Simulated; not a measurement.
Cell and atoms:

```xyz
8
Lattice="5.2881 0.0000 0.0000 0.0000 5.2881 0.0000 0.0000 0.0000 5.2881" Properties=species:S:1:pos:R:3 pbc="T T T"
La    0.0000    0.0000    0.0000
N     2.6440    0.0000    0.0000
La    0.0000    2.6440    2.6440
N     2.6440    2.6440    2.6440
La    2.6440    0.0000    2.6440
N     0.0000    0.0000    2.6440
La    2.6440    2.6440    0.0000
N     0.0000    2.6440    0.0000
```

> What does this file describe?

It has the composition LaN. The structure has Fm-3m (No. 225) symmetry and a face-centred cubic lattice. It belongs to the family called rock salt (NaCl type). With Z = 4, the cell contains 4 La, 4 N. The polyhedra are LaN6 octahedra; they share corners and edges. Each La atom is coordinated by six N in an octahedral arrangement at 2.64 Å. The neighbours of N are six La in an octahedral arrangement at 2.64 Å. The bonds build a three-dimensional framework.

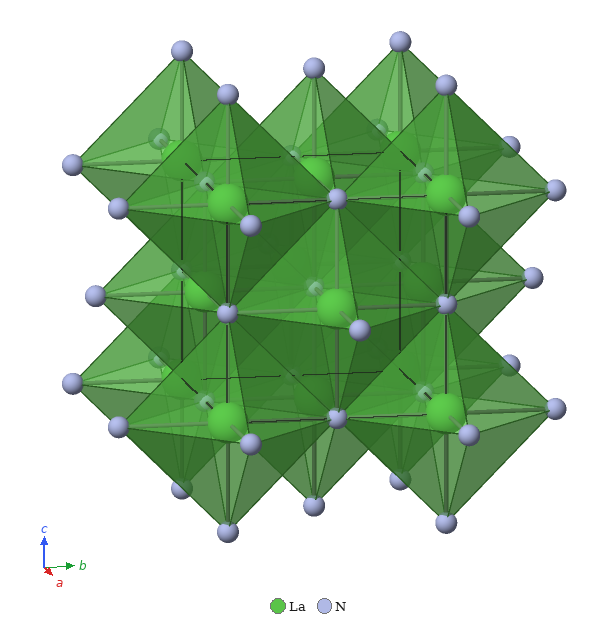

The figure gives a polyhedral picture of the atoms, viewed slightly off an axis. The conventional unit cell is outlined; an atom on or near a face, edge or corner is repeated at each equivalent position. A few atoms beyond the faces are included. Colours: lanthanum green, nitrogen light blue.

Origin of the cell: a structure as deposited in the Crystallography Open Database. The structure drawn was relaxed with DFT, HSE06, plane waves, PAW.

The HSE06 relaxation behind this (2 atoms in its input) needed 2.9 min on 2 threads of Arm Neoverse N1. Launch command: `dft run input.yaml --threads 2 --pin off --max-ram 2211MiB --backend cpu --events-out ev --progress --plain --runs-dir out`. The host was shared, so the time is rough. The program was a development build.
